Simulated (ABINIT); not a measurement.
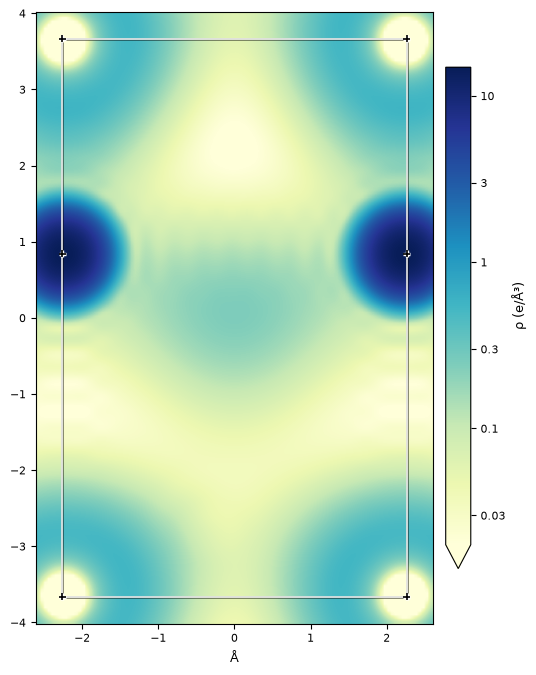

The valence electron density on a plane through atoms (crosses mark nuclei in the plane).

These are results of Kohn-Sham DFT of a periodic cell, PBE, JTH PAW PBE v2.0 in ABINIT 10.8.3, not measurements.

Candidates:
A. PtSe2, a = 3.72 Å, b = 3.72 Å, c = 5.06 Å, α = 90.00°, β = 90.00°, γ = 120.00°. Space group P-3m1; not relaxed (largest force 0.7 eV/Å); computed pressure about 8 GPa in this cell.
B. MgTe, a = 4.52 Å, b = 4.52 Å, c = 7.33 Å, α = 90.00°, β = 90.00°, γ = 120.00°. Space group P6₃mc; computed pressure about 2 GPa in this cell.

> Which system is this?

Candidate B: MgTe on the (100) plane of the conventional cell, which holds Te and Mg. Mg–Te (2.82 Å): the density is about 0.29 e/Å³ at the midpoint.

Of two timed runs behind this (PBE single point), the shorter took 50 s of wall time and the longer 77 s, on one thread of Arm Neoverse V1 or Intel Xeon Platinum 8259CL (Skylake/Cascade Lake). Shared hosts.
